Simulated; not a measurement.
**GaAs: single-point calculation (part 2 of 2)**

GaAs (slab, 16 atoms in the cell); DFT PBE+D3(BJ), scalar-relativistic, plane waves, PAW, no spin polarisation; cutoff 420 eV, 2×3×1 k-mesh, Gaussian smearing of 0.05 eV. The structure derives from an entry of the Crystallography Open Database. It belongs to a series of runs on one base structure; here: the slab at its places in the relaxed adsorbed structure.

**Log, continued**
```
  k-point 1: bands = ["-35.8300", "-35.8268", "-35.8236", "-35.8214", "-35.8163", "-35.8137", "-35.8133", "-35.8089", "-35.8065", "-35.8030", "-35.8028", "-35.8018", "-35.7996", "-35.7972", "-35.7957", "-35.7918", "-35.7909", "-35.7896", "-35.7746", "-35.7684", "-35.5114", "-35.5036", "-35.4782", "-35.4641", "-35.4551", "-35.4066", "-35.3989", "-35.3668", "-35.3537", "-35.3436", "-35.3322", "-35.3276", "-35.3010", "-35.2968", "-35.2576", "-35.2295", "-35.2209", "-35.2143", "-35.1933", "-35.1763", "-15.5949", "-15.5798", "-15.5712", "-15.5611", "-15.5565", "-15.5425", "-15.5417", "-15.5340", "-15.5193", "-15.5116", "-15.4969", "-15.4773", "-15.4740", "-15.4692", "-15.4529", "-15.4424", "-15.4372", "-15.4255", "-15.4208", "-15.4143", "-15.4121", "-15.3977", "-15.3946", "-15.3926", "-15.3895", "-15.3798", "-15.3740", "-15.3723", "-15.3616", "-15.3569", "-15.3508", "-15.3461", "-15.3418", "-15.3390", "-15.3230", "-15.3035", "-15.2920", "-15.2786", "-15.2684", "-15.2513", "-12.4566", "-11.7126", "-11.3870", "-11.2832", "-11.2220", "-11.0830", "-10.5603", "-10.3977", "-6.9609", "-6.9026", "-6.8426", "-6.7005", "-6.5156", "-6.3022", "-5.3981", "-4.1001", "-3.6170", "-3.5451", "-3.3224", "-3.1405", "-2.8100", "-2.5521", "-2.4975", "-2.4204", "-2.3292", "-1.8812", "-1.7089", "-1.4801", "-1.4521", "-1.3266", "-1.1325", "-0.9102", "-0.0486", "0.0215", "0.4458", "0.8259", "1.1645", "1.7251", "1.9453", "2.0065", "2.1592", "2.4450", "2.5765", "2.9195", "2.9839", "3.4599", "3.6715", "3.8380", "4.1673", "4.2672", "4.3477", "4.5178", "4.6962", "4.7194", "4.8947"]
  k-point 2: bands = ["-35.8300", "-35.8268", "-35.8236", "-35.8214", "-35.8163", "-35.8137", "-35.8134", "-35.8089", "-35.8065", "-35.8031", "-35.8028", "-35.8018", "-35.7996", "-35.7972", "-35.7957", "-35.7919", "-35.7909", "-35.7896", "-35.7746", "-35.7684", "-35.5114", "-35.5036", "-35.4782", "-35.4641", "-35.4551", "-35.4066", "-35.3989", "-35.3668", "-35.3537", "-35.3436", "-35.3322", "-35.3276", "-35.3010", "-35.2968", "-35.2576", "-35.2295", "-35.2209", "-35.2143", "-35.1933", "-35.1763", "-15.5858", "-15.5851", "-15.5710", "-15.5579", "-15.5570", "-15.5488", "-15.5471", "-15.5242", "-15.5191", "-15.5105", "-15.5002", "-15.4866", "-15.4741", "-15.4722", "-15.4486", "-15.4451", "-15.4352", "-15.4317", "-15.4195", "-15.4168", "-15.3989", "-15.3978", "-15.3946", "-15.3913", "-15.3856", "-15.3845", "-15.3643", "-15.3633", "-15.3597", "-15.3575", "-15.3521", "-15.3471", "-15.3453", "-15.3304", "-15.3197", "-15.3114", "-15.2917", "-15.2775", "-15.2701", "-15.2544", "-12.3970", "-12.3741", "-11.4955", "-11.4680", "-10.7345", "-10.6438", "-10.5318", "-10.5110", "-7.0616", "-7.0401", "-6.6088", "-6.5412", "-5.4156", "-5.3541", "-4.1953", "-4.1090", "-4.0894", "-4.0745", "-3.5059", "-3.4863", "-3.3710", "-3.2696", "-3.1276", "-3.1143", "-2.3943", "-2.3443", "-2.2834", "-2.2322", "-1.6651", "-1.4988", "-1.0807", "-1.0251", "0.0790", "0.1643", "0.8967", "1.2509", "1.9090", "2.0350", "2.1608", "2.3555", "2.4722", "2.6323", "2.9192", "2.9771", "3.1770", "3.2565", "3.5470", "3.6733", "4.0669", "4.1075", "4.3520", "4.3751", "4.5013", "4.5323", "4.7641"]
  k-point 3: bands = ["-35.8300", "-35.8268", "-35.8236", "-35.8214", "-35.8163", "-35.8137", "-35.8133", "-35.8089", "-35.8065", "-35.8030", "-35.8028", "-35.8018", "-35.7996", "-35.7972", "-35.7957", "-35.7919", "-35.7909", "-35.7896", "-35.7746", "-35.7684", "-35.5114", "-35.5036", "-35.4782", "-35.4641", "-35.4551", "-35.4066", "-35.3989", "-35.3668", "-35.3537", "-35.3436", "-35.3322", "-35.3276", "-35.3010", "-35.2968", "-35.2576", "-35.2295", "-35.2209", "-35.2143", "-35.1933", "-35.1763", "-15.5877", "-15.5852", "-15.5706", "-15.5574", "-15.5564", "-15.5482", "-15.5450", "-15.5213", "-15.5189", "-15.5103", "-15.4989", "-15.4841", "-15.4711", "-15.4665", "-15.4463", "-15.4428", "-15.4364", "-15.4337", "-15.4181", "-15.4157", "-15.4019", "-15.3991", "-15.3985", "-15.3952", "-15.3905", "-15.3885", "-15.3689", "-15.3649", "-15.3613", "-15.3589", "-15.3528", "-15.3498", "-15.3462", "-15.3352", "-15.3191", "-15.3137", "-15.2911", "-15.2767", "-15.2696", "-15.2538", "-12.0635", "-12.0362", "-11.3964", "-11.3747", "-11.0963", "-11.0222", "-10.7696", "-10.7380", "-6.6319", "-6.5852", "-6.5361", "-6.4756", "-5.8681", "-5.7769", "-5.2085", "-5.1596", "-3.8055", "-3.8029", "-3.7203", "-3.6673", "-3.0661", "-3.0508", "-2.6648", "-2.5958", "-2.3471", "-2.3258", "-1.9984", "-1.9754", "-1.5574", "-1.3968", "-0.9477", "-0.9028", "0.1086", "0.1366", "0.7448", "1.1937", "1.8574", "1.9415", "2.3623", "2.4178", "2.9982", "3.1197", "3.4045", "3.4351", "3.7848", "3.8296", "4.1542", "4.2166", "4.3717", "4.4637", "4.5711", "4.6094", "4.7417", "4.7775", "4.8339"]
```

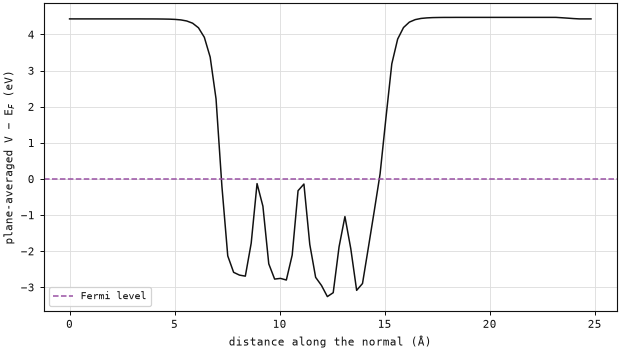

**Figure 1.** Plane average of the electrostatic potential energy of an electron across the cell, from the Fermi level. The vacuum level lies 4.47 eV above the Fermi level on the upper side and 4.43 eV on the lower.

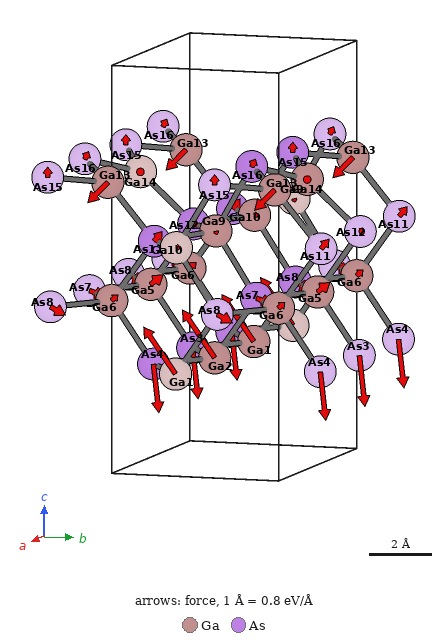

**Figure 2.** Forces on the atoms as red arrows (ball-and-stick view of the cell of the calculation, with the vacuum cut short, seen slightly off an axis; neighbours outside the cell are drawn fainter; atoms are numbered from 1 in the order of the input). The largest act on Ga2 (1.52 eV/Å); Ga1 (1.49 eV/Å); As3 (1.36 eV/Å); As4 (1.30 eV/Å), among others. The geometry is not a stationary point of this energy.

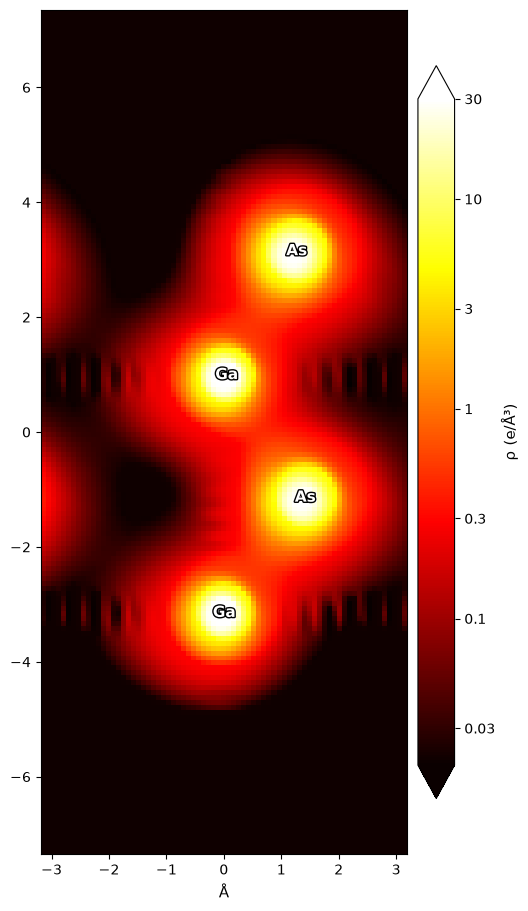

**Figure 3.** Valence charge density (pseudo) on the (100) plane of the calculation cell, a cut from vacuum to vacuum. Atoms in the plane: Ga and As. Ga–As (2.46 Å): ρ is about 0.48 e/Å³ halfway. Ga–As (2.54 Å): ρ at the midpoint is about 0.42 e/Å³. The density dies away to nearly zero in the vacuum. The plotted fields are those of the smooth pseudo-waves, so they aren't physical inside the PAW spheres.

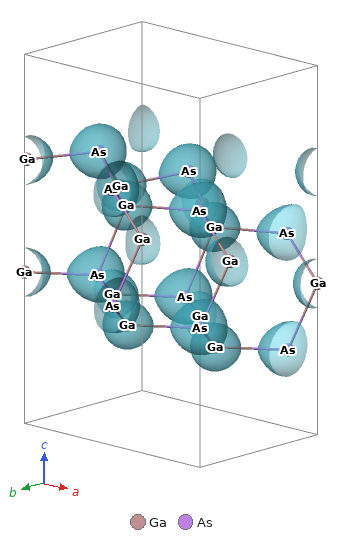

**Figure 4.** Isosurface of the valence electron density at 0.6 e/Å³ (cyan), seen at an oblique angle. Sticks mark near contacts. At this value the density breaks into separate islands; it holds about 75 % of the electrons treated as valence (semicore included). It is pinched off along the Ga–As (2.42 Å), Ga–As (2.46 Å) and Ga–As (2.53 Å) contacts. On the grid the lowest density along these lines, outside the cores, is 0.5 e/Å³ (Ga–As, 2.42 Å), 0.45 e/Å³ (Ga–As, 2.46 Å) and 0.4 e/Å³ (Ga–As, 2.53 Å).

The run was set up as follows.

**The input**
```yaml
crystal:
  lattice:
    - [8.0267120191, 0.0, 0.0]
    - [0.0, 5.6757424993, 0.0]
    - [0.0, 0.0, 25.1007340143]
  atoms:
    - { symbol: Ga, position: [0.25, 0.5, 0.3187157792] }
    - { symbol: Ga, position: [0.75, 0.5, 0.3187157792] }
    - { symbol: As, position: [0.5, 0.25, 0.3187157792] }
    - { symbol: As, position: [0.0, 0.25, 0.3187157792] }
    - { symbol: Ga, position: [0.5, 0.0, 0.3986607722] }
    - { symbol: Ga, position: [0.0, 0.0, 0.3986607722] }
    - { symbol: As, position: [0.75, 0.75, 0.3986607722] }
    - { symbol: As, position: [0.25, 0.75, 0.3986607722] }
    - { symbol: Ga, position: [0.7507023277, 0.5074979792, 0.4836829274] }
    - { symbol: Ga, position: [0.2472020191, 0.5032069759, 0.4826978024] }
    - { symbol: As, position: [-0.0018358051, 0.2540467495, 0.4782953435] }
    - { symbol: As, position: [0.4997069935, 0.2557006585, 0.47967759] }
    - { symbol: Ga, position: [-0.0027863919, -0.0245771377, 0.551991257] }
    - { symbol: Ga, position: [0.5049021864, -0.0600373575, 0.5446786048] }
    - { symbol: As, position: [0.2475957043, 0.732197908, 0.5666708799] }
    - { symbol: As, position: [0.7531032249, 0.7236656426, 0.5696225318] }
basis:
  ecutwfc: 420
kpoints:
  mp_grid: { grid: [2, 3, 1] }
hamiltonian:
  xc: pbe
  dispersion: d3bj
scf:
  occupations: { method: gaussian, width: 0.05 }
output:
  forces: true
  eigenvalues: true
  write_density: true
  volumetric_format: npy
efield:
  axis: 3
  dipole_correction: true
  ramp_width: 0.04
```

Launched with:
```bash
dft run input.yaml --threads 4 --pin off --max-ram 10240MiB --backend cpu --events-out ev --progress --plain --runs-dir out
```

**Results in brief**

- outcome: converged
- electrons treated: 224
- free energy: −69117.4887 eV
- vacuum level above the Fermi level, top face: 4.47 eV
- vacuum level above the Fermi level, bottom face: 4.43 eV
- Fermi energy: −0.389 eV
- gap on the k-point mesh: 0.64 eV
- work function (upper face): 4.47 eV
- largest force (length of the vector): 1.520 eV/Å
- hardware: 4 threads of AMD EPYC (Zen 5), 16 GiB of memory available, shared host
- wall time: 7.5 s (CPU time 24 s)
- peak memory: 2.5 GiB
